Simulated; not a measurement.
# Geometry relaxation of Ir (part 2 of 2)

Ir (slab, 8 atoms in the cell); DFT PBE, scalar-relativistic, plane waves, PAW, no spin polarisation; cutoff 420 eV, 6×12×1 k-mesh, Gaussian smearing of 0.1 eV. The structure derives from an entry of the Crystallography Open Database. The input holds or restrains some coordinates.

Geometry of the input (Å; fractional positions):
```
5.4739  0.0000  0.0000
-1.3685  2.3703  0.0000
0.0000  0.0000  23.7042
Ir 0.3333  0.3333  0.3586
Ir 0.8333  0.3333  0.3586
Ir 0.6667  0.6667  0.4529
Ir 0.1667  0.6667  0.4529
Ir 0.0000  0.0000  0.5471
Ir 0.5000  0.0000  0.5471
Ir 0.3333  0.3333  0.6414
Ir 0.8333  0.3333  0.6414
```

```
WARN: The output density's exchange-correlation potential varies sharply where the density is thin. Do not read a vacuum level from v_tot or v_xc, or from such a field of the output density. On a cell that repeats whose density bears no net charge and no dipole along the vacuum's axis use v_es (v_loc + v_h of the components); under efield.dipole_correction with no amplitude use v_es + v_field, which holds any external_charges[].barrier, or the levels of the report's work_function block, which leave it out; under a non-zero efield.amplitude the vacuum is tilted and has no level; on a cell that repeats and bears such a dipole with no correction it is tilted too, and efield.dipole_correction with no amplitude gives each side of its ramp a level where efield: is served; in a cell that repeats whose density bears a net charge (total_charge, or a fill off its count) it is curved and has none; of a slab under crystal.periodic whose density bears no net charge use v_es, which has a level on each side, short of where the two are joined; of another it falls or rises all the way out and has none; of a slab beside external_charges read slab_vacuum_level instead, which it has where they leave it neutral. The grid or the basis barely resolves most such structure, and the values can differ between equally converged runs; as a rule a tighter scf.convergence.dr2_threshold does not remove it. Where the density itself ripples (under the LDA too) a higher basis.ecutwfc lessens it. The files hold the spikes' plane waves up to the density's cutoff. Files: v_tot_of_output_density and the like, and their columns of v_z.tsv (output.write_potential); v_xc_of_output_density and the like, and their columns of v_comp_z.tsv (output.write_potential_components). Measured: with its Gaussian average of σ = 0.25 Å subtracted twice, the exchange-correlation potential is over 0.1 eV at 6 of the grid points where the equally averaged density (valence and model cores) is under 1e-3 e/Å³, and 0.101 eV at the most among them, at an averaged density of 5.8e-9 e/Å³. The input density's (outcome.potential() and, of a run that writes arrays, v_tot and v_xc) is over 0.1 eV, so measured, at 110 points of its own thin density, 0.131 eV at the most. See output.write_potential in the manual, Limitations
SCF converged after 6 iterations
Free energy (F): -95478.852941 eV
Harris-Foulkes:  -95478.852940 eV  (|F-HF|=4.97e-8)
Internal energy: -95478.807155 eV  (E = F + TS)
E sigma→0 (E₀):  -95478.830048 eV
Entropy (-TS):   -0.045786 eV (-5.723 meV/atom)
Fermi energy:    6.032304 eV
Dipole field:    D = 0.001022 V/Å  (p = 0.001737 e·Å, saw-weighted, corrected)
Work function:   Φ+ = 5.4376 eV   Φ− = 5.4618 eV
Levels:          The Fermi level and band energies are counted from a zero that moves with the ramp; work functions are not
--- Per-component energies (eV) ---
  E_band       = -3299.038847
  E_kinetic    = 4967.526771
  E_local      = -214174.058130  (includes V_loc(G=0)·N_el)
  E_nonlocal   = 583.002354
  E_hartree    = 104784.025467
  E_xc         = -2135.292912
  E_vxc        = -2389.132227  (∫ρ·V_xc dr)
  E_paw        = -73786.667205  (= ΣΔE_a)
  E_vpaw       = -1854.413212  (= ΣTr[D̂ρ^β])
  E_aug_tail   = 0.000440  (compensation charges beyond the density's cutoff)
  E_efield     = 0.000001  (sawtooth field / dipole correction)
  E_vefield    = 0.004057  (∫n·V_field dr)
  E_ewald      = 84282.656060
  E_smearing   = -0.045786  (= −TS)
  E_closure    = 0.000000  (closes the sum)
  Σ components = -95478.852941   (vs F -95478.852941, Δ=0.00e0)
--- Forces (eV/Å), atoms counted from 1 ---
  atom   1  Ir     0.00000004     0.00000002     0.39635725
  atom   2  Ir     0.00000004     0.00000002     0.39635725
  atom   3  Ir     0.00000012     0.00000007    -0.39180826
  atom   4  Ir     0.00000012     0.00000007    -0.39180826
  atom   5  Ir    -0.00000004    -0.00000003    -0.00828430
  atom   6  Ir    -0.00000004    -0.00000003    -0.00828430
  atom   7  Ir    -0.00000012    -0.00000007     0.00374213
  atom   8  Ir    -0.00000012    -0.00000007     0.00374213
  max |Σ_I F_I| component: 1.36e-5 eV/Å
--- Band table (eV; the first three rows and the last of 25) ---
  k-point 0: bands = ["-86.8921", "-86.8482", "-86.8277", "-86.7927", "-86.2735", "-86.2349", "-86.2347", "-86.1961", "-44.0635", "-44.0307", "-44.0110", "-43.7658", "-43.6586", "-43.6491", "-43.6235", "-43.5136", "-43.4715", "-43.4715", "-43.4002", "-43.3916", "-43.3916", "-43.3699", "-43.0242", "-43.0210", "-42.9893", "-42.9815", "-42.9673", "-42.9275", "-42.8929", "-42.8929", "-42.8576", "-42.8576", "-4.3532", "-2.8445", "-1.6605", "-1.5816", "-1.4629", "-1.3635", "-0.8130", "-0.3671", "-0.1863", "0.5744", "1.8155", "2.1081", "2.1660", "2.2491", "2.2491", "2.2576", "2.3880", "2.3880", "2.4721", "3.0199", "3.0199", "3.0799", "3.1819", "3.1820", "3.1820", "3.8910", "3.8959", "4.8274", "4.8274", "5.1729", "5.1729", "5.3472", "5.5124", "5.6064", "6.0947", "6.0947", "6.1252", "6.2751", "6.6313", "6.7736", "6.7736", "6.8609", "7.1242", "7.1370", "7.5517", "7.6039", "8.6549", "9.2430", "9.6937", "11.2219"]
  k-point 1: bands = ["-86.8891", "-86.8482", "-86.8254", "-86.7927", "-86.2709", "-86.2349", "-86.2322", "-86.1961", "-44.0435", "-44.0197", "-43.9936", "-43.7637", "-43.6760", "-43.6557", "-43.6217", "-43.5361", "-43.5022", "-43.4820", "-43.4305", "-43.3997", "-43.3834", "-43.3528", "-43.0443", "-43.0168", "-43.0095", "-42.9809", "-42.9650", "-42.9291", "-42.9271", "-42.9018", "-42.8941", "-42.8665", "-4.0911", "-2.5887", "-1.4080", "-1.3172", "-1.2719", "-1.1649", "-0.6608", "-0.1712", "0.0494", "0.6632", "1.6391", "1.8339", "2.0027", "2.0898", "2.2051", "2.4549", "2.5194", "2.5433", "2.5962", "2.8209", "2.8716", "2.9705", "3.1992", "3.2294", "3.3286", "3.3783", "4.1407", "4.5951", "4.6593", "4.7178", "5.0904", "5.1843", "5.2344", "5.2434", "5.4960", "5.5932", "6.0940", "6.2663", "6.4485", "6.5559", "6.7927", "6.8887", "6.9397", "7.1933", "8.0395", "8.2007", "8.9984", "9.4745", "10.8477", "11.4232"]
  k-point 2: bands = ["-86.8812", "-86.8482", "-86.8189", "-86.7927", "-86.2638", "-86.2349", "-86.2251", "-86.1961", "-43.9945", "-43.9900", "-43.9528", "-43.7740", "-43.7026", "-43.6953", "-43.6229", "-43.5845", "-43.5705", "-43.5269", "-43.5104", "-43.4218", "-43.3419", "-43.3106", "-43.0928", "-43.0583", "-43.0311", "-43.0050", "-42.9942", "-42.9797", "-42.9556", "-42.9263", "-42.9260", "-42.8908", "-3.3659", "-1.9185", "-0.7868", "-0.7846", "-0.7014", "-0.6201", "-0.1789", "0.1956", "0.6491", "0.9511", "1.2270", "1.3304", "1.5526", "1.6579", "2.0249", "2.3552", "2.5007", "2.5384", "2.7271", "2.7380", "2.8537", "3.0480", "3.0603", "3.1812", "3.6469", "3.7331", "3.9263", "3.9629", "3.9731", "4.2045", "4.2172", "4.5861", "4.7961", "5.0046", "5.2662", "5.3994", "5.5393", "6.0903", "6.0994", "6.2913", "6.7904", "6.8380", "7.1704", "7.9754", "8.7662", "9.2625", "9.5976", "10.1918", "11.9660", "11.9836"]
  k-point 24: bands = ["-86.8482", "-86.8482", "-86.7927", "-86.7927", "-86.2349", "-86.2349", "-86.1961", "-86.1961", "-43.9623", "-43.9623", "-43.9245", "-43.9245", "-43.8021", "-43.8021", "-43.6935", "-43.6935", "-43.6471", "-43.6471", "-43.5999", "-43.5999", "-43.3130", "-43.3130", "-43.2814", "-43.2814", "-43.1251", "-43.1251", "-43.0907", "-43.0907", "-42.9792", "-42.9792", "-42.9259", "-42.9259", "-0.4709", "-0.4709", "-0.3203", "-0.3203", "0.0542", "0.0542", "0.6559", "0.6559", "0.7194", "0.7194", "1.2106", "1.2106", "1.2472", "1.2472", "1.8648", "1.8648", "2.0355", "2.0355", "2.8827", "2.8827", "3.0062", "3.0062", "3.0600", "3.0600", "3.2042", "3.2042", "4.0283", "4.0283", "4.8195", "4.8195", "4.8327", "4.8327", "5.1812", "5.1812", "6.2508", "6.2508", "6.8234", "6.8234", "7.1806", "7.1806", "8.9062", "8.9062", "9.4067", "9.4067", "10.4165", "10.4165", "12.2382", "12.2382", "13.9119", "13.9119"]
--- Relaxed structure (4 steps of the walk, 3 accepted, 0 SCFs on fresh bases) ---
  F+E_penalty+E_count = -95478.85294051 eV   max|allowed force component| = 8.284e-3 eV/Å
  atoms:
    - { symbol: Ir, position: [0.3333333332999999, 0.3333333332999999, 0.35858652330000007] }
    - { symbol: Ir, position: [0.8333333332999999, 0.3333333332999999, 0.35858652330000007] }
    - { symbol: Ir, position: [0.6666666666999999, 0.6666666666999999, 0.45286217440000004] }
    - { symbol: Ir, position: [0.16666666669999997, 0.6666666666999999, 0.45286217440000004] }
    - { symbol: Ir, position: [8.283364005473136e-9, 8.283364006231424e-9, 0.5455605823461582] }
    - { symbol: Ir, position: [0.500000008283364, 8.283364006231427e-9, 0.5455605823461582] }
    - { symbol: Ir, position: [0.3333333510483377, 0.3333333510483377, 0.6380657553927518] }
    - { symbol: Ir, position: [0.8333333510483377, 0.3333333510483378, 0.6380657553927518] }
```

## Trajectory as extended XYZ (Å, eV, eV/Å), 4 frames, from step=1 to step=4
```
8
Lattice="5.4739 0.0000 0.0000 -1.3685 2.3703 0.0000 0.0000 0.0000 23.7042" Properties=species:S:1:pos:R:3:forces:R:3 step=1 energy=-95478.81685
Ir    1.3685    0.7901    8.5000    0.0000   0.0000   0.4672
Ir    4.1055    0.7901    8.5000    0.0000   0.0000   0.4672
Ir    2.7370    1.5802   10.7347    0.0000   0.0000  -0.0545
Ir    0.0000    1.5802   10.7347    0.0000   0.0000  -0.0545
Ir    0.0000    0.0000   12.9695    0.0000   0.0000   0.0545
Ir    2.7370    0.0000   12.9695    0.0000   0.0000   0.0545
Ir    1.3685    0.7901   15.2042    0.0000   0.0000  -0.4672
Ir    4.1055    0.7901   15.2042    0.0000   0.0000  -0.4672
8
Lattice="5.4739 0.0000 0.0000 -1.3685 2.3703 0.0000 0.0000 0.0000 23.7042" Properties=species:S:1:pos:R:3:forces:R:3 step=2 energy=-95478.76315 accepted=F
Ir    1.3685    0.7901    8.5000    0.0000   0.0000   0.2927
Ir    4.1055    0.7901    8.5000    0.0000   0.0000   0.2927
Ir    2.7370    1.5802   10.7347    0.0000   0.0000  -0.9737
Ir    0.0000    1.5802   10.7347    0.0000   0.0000  -0.9737
Ir    0.0000    0.0000   12.8828    0.0000   0.0000  -0.2266
Ir    2.7370    0.0000   12.8828    0.0000   0.0000  -0.2266
Ir    1.3685    0.7901   15.0094    0.0000   0.0000   0.9072
Ir    4.1055    0.7901   15.0094    0.0000   0.0000   0.9072
8
Lattice="5.4739 0.0000 0.0000 -1.3685 2.3703 0.0000 0.0000 0.0000 23.7042" Properties=species:S:1:pos:R:3:forces:R:3 step=3 energy=-95478.85268
Ir    1.3685    0.7901    8.5000    0.0000   0.0000   0.3929
Ir    4.1055    0.7901    8.5000    0.0000   0.0000   0.3929
Ir    2.7370    1.5802   10.7347    0.0000   0.0000  -0.4117
Ir    0.0000    1.5802   10.7347    0.0000   0.0000  -0.4117
Ir    0.0000    0.0000   12.9305    0.0000   0.0000  -0.0331
Ir    2.7370    0.0000   12.9305    0.0000   0.0000  -0.0331
Ir    1.3685    0.7901   15.1190    0.0000   0.0000   0.0519
Ir    4.1055    0.7901   15.1190    0.0000   0.0000   0.0519
8
Lattice="5.4739 0.0000 0.0000 -1.3685 2.3703 0.0000 0.0000 0.0000 23.7042" Properties=species:S:1:pos:R:3:forces:R:3 step=4 energy=-95478.85294
Ir    1.3685    0.7901    8.5000    0.0000   0.0000   0.3964
Ir    4.1055    0.7901    8.5000    0.0000   0.0000   0.3964
Ir    2.7370    1.5802   10.7347    0.0000   0.0000  -0.3918
Ir    0.0000    1.5802   10.7347    0.0000   0.0000  -0.3918
Ir    0.0000    0.0000   12.9321    0.0000   0.0000  -0.0083
Ir    2.7370    0.0000   12.9321    0.0000   0.0000  -0.0083
Ir    1.3685    0.7901   15.1248    0.0000   0.0000   0.0037
Ir    4.1055    0.7901   15.1248    0.0000   0.0000   0.0037
```

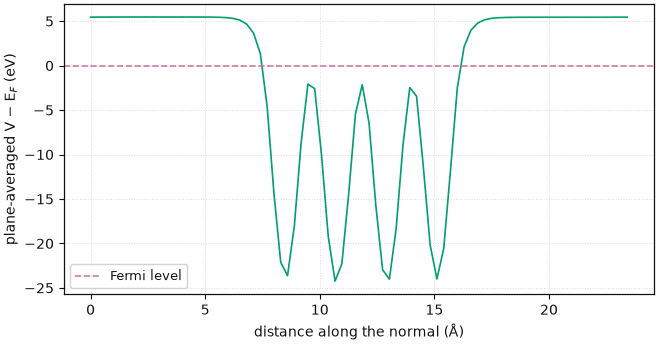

*Plane average of the electrostatic potential energy of an electron across the cell, from the Fermi level.*

The vacuum level lies 5.44 eV above the Fermi level on the upper side and 5.46 eV on the lower.

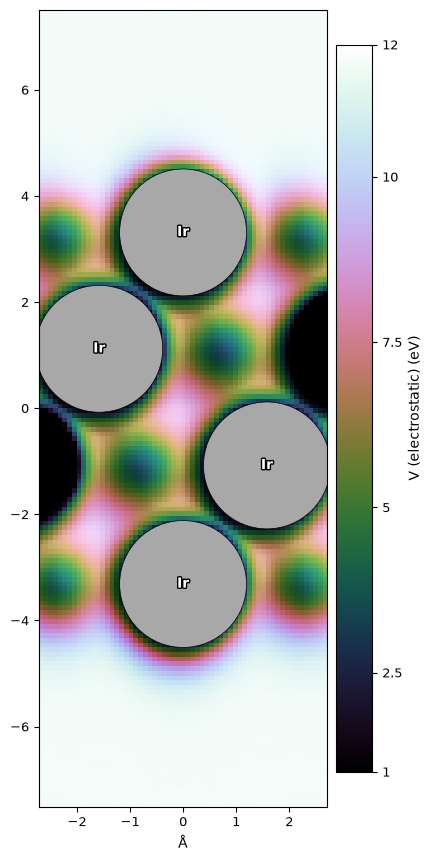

*Electrostatic potential (local pseudopotential plus Hartree) felt by an electron on the (11̄0) plane of the calculation cell, a cut from vacuum to vacuum. Grey discs, where drawn, cover atomic cores.*

Atoms in the plane: Ir. The fields are those of the smooth PAW valence density.

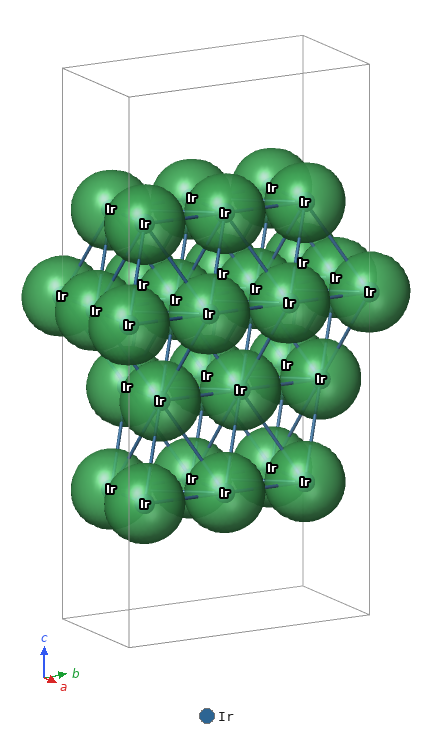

*Isosurface of the valence pseudo-density at 1 e/Å³ (green), seen slightly off an axis. Sticks mark near contacts.*

At this value the density breaks into separate islands; it holds about 70 % of the electrons treated as valence (semicore included). It is pinched off along the Ir–Ir (2.70 Å) contacts. On the grid the lowest density along these lines, outside the cores, is 0.46 e/Å³ (Ir–Ir, 2.70 Å).

## Results in brief

| quantity | value |
| --- | --- |
| outcome | converged under the restraints of the input |
| electrons treated | 136 |
| free energy | −95478.8529 eV |
| work function, top face | 5.44 eV |
| work function, bottom face | 5.46 eV |
| Fermi energy | 6.032 eV |
| gap on the k-point mesh | none (metallic) |
| final volume | 307.56 Å³ |
| work function (upper face) | 5.44 eV |
| largest force (length of the vector) at the end, held atoms and coordinates included | 0.396 eV/Å |
| wall time | 66 s (CPU time 2.2 min) |
| peak memory | 0.9 GiB |

## Remarks

The program warns: the exchange-correlation potential is rough where the density is thin. Spin–orbit coupling is left out, which matters for Ir.

Hardware: 2 threads of Intel Xeon 6975P-C (Granite Rapids). The host was shared, and the program was a development build.
